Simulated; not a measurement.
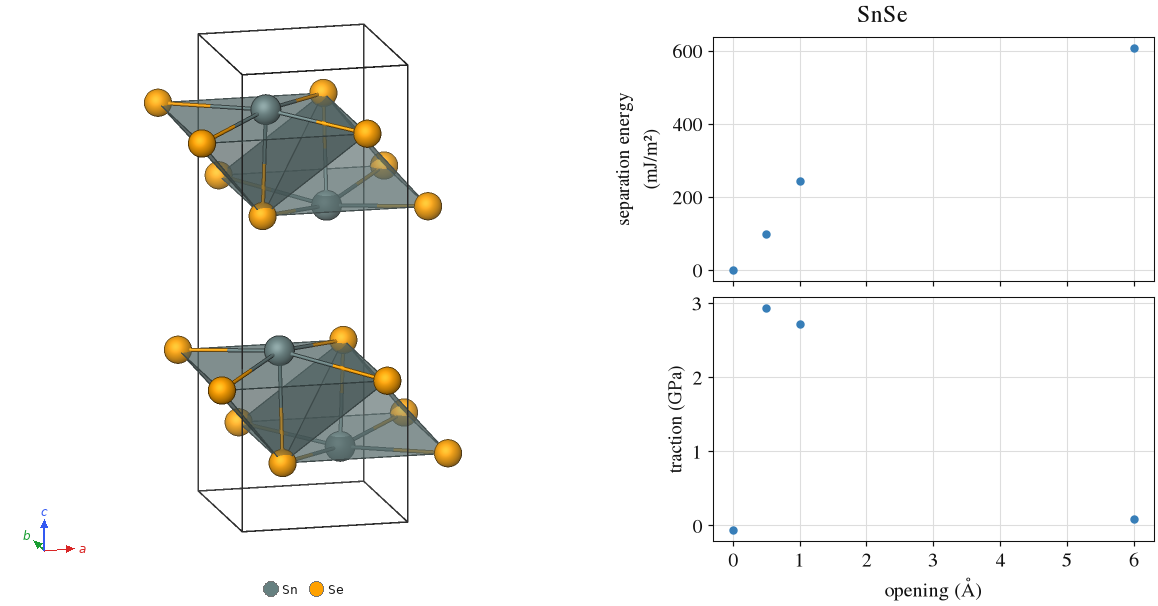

The figure shows the separation energy and traction against opening for SnSe, space group Pnma (No. 62). The cell is drawn beside the plot.

Structure:
```
CELL_PARAMETERS angstrom
0.00000 -4.16723 0.00000
0.00000 0.00000 -4.38840
11.48362 0.00000 0.00000
ATOMIC_POSITIONS crystal
Sn 0.75000 0.90394 0.61766
Sn 0.25000 0.09606 0.38234
Sn 0.25000 0.40394 0.88234
Sn 0.75000 0.59606 0.11766
Se 0.75000 0.52301 0.35699
Se 0.25000 0.47699 0.64301
Se 0.25000 0.02301 0.14301
Se 0.75000 0.97699 0.85699
```

Computed with an electronic-structure code: rigid opening of a crystal across a plane by lengthening cell vector c along the normal, one cut a cell, unrelaxed, by plane-wave density functional theory with PAW datasets, free energies less that of the undisturbed cell; scalar-relativistic. Level: PBE with D3(BJ), no spin polarisation.

- wave cutoff: 420 eV
- k mesh: 8×8×3
- occupations: Gaussian
- smearing width: 0.05 eV
- k shift: (0, 0, 0) (mesh steps)
- start: relaxed
- height of the cut: 0 (fraction of cell vector c)

The points at opening 2.0 Å and 3.0 Å are left out of the plot. What values does the calculation give there?

```tsv
opening (Å)	separation energy (mJ/m²)	traction (GPa)
2.0	443.4	1.32
3.0	533.6	0.59
```

Limits of the calculation: odd k mesh can miss points on the zone edge.

Time and hardware: 6 of the runs behind this (PBE+D3(BJ) single point; inputs of 8 atoms) took 49 s to 1.8 min of wall time each (median 59 s), on 2 threads of Intel Xeon at 2.5 GHz (Skylake/Cascade Lake). Launch command: `dft run input.yaml --threads 2 --pin off --max-ram 5120MiB --backend cpu --events-out ev --progress --plain --runs-dir out`. The hosts were shared with other jobs. The program was a development build.
